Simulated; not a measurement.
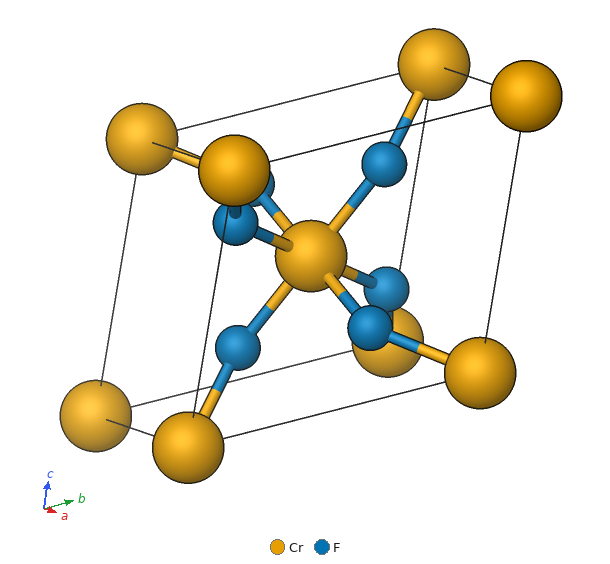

An orthographic ball-and-stick view of the structure, slightly off an axis. One cell (the run's own, in a reduced setting) is outlined, and atoms on its boundary appear in each equivalent place.

```yaml
crystal:
  lattice:
    - [-2.49473, 4.32100, 0.00000]
    - [-4.98947, 0.00000, 0.00000]
    - [-2.49473, 1.44033, 4.48035]
  atoms:
    - { symbol: Cr, position: [0.00000, 0.00000, 0.00000] }
    - { symbol: Cr, position: [0.50000, 0.50000, 0.50000] }
    - { symbol: F, position: [0.75000, 0.12290, 0.75000] }
    - { symbol: F, position: [0.37710, 0.75000, 0.75000] }
    - { symbol: F, position: [0.12290, 0.37710, 0.75000] }
    - { symbol: F, position: [0.25000, 0.87710, 0.25000] }
    - { symbol: F, position: [0.62290, 0.25000, 0.25000] }
    - { symbol: F, position: [0.87710, 0.62290, 0.25000] }
```

Theory: DFT, PAW plane waves, PBE+U. Numerical settings: plane-wave cutoff 420 eV, k-points about 0.31 Å⁻¹ apart, cold smearing of 0.052 eV, U_eff = 1.26 eV on Cr d, collinear spins. The state is ferromagnetic.

Question: Predict the Bader charges.

Answer: Cr +2.02 e; F -0.67 e.

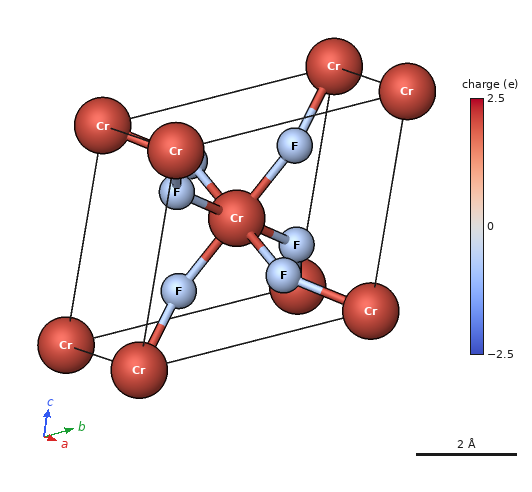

The atoms coloured by those charges.

Note that this is a measured structure from the Crystallography Open Database, scaled to 104.9 % of the listed volume, and that it hasn't been relaxed. It went into a calculation with the program.

Run time: the run behind this (8 atoms in its input) needed 48 s of wall time on one thread (processor not recorded). The program was a development build.
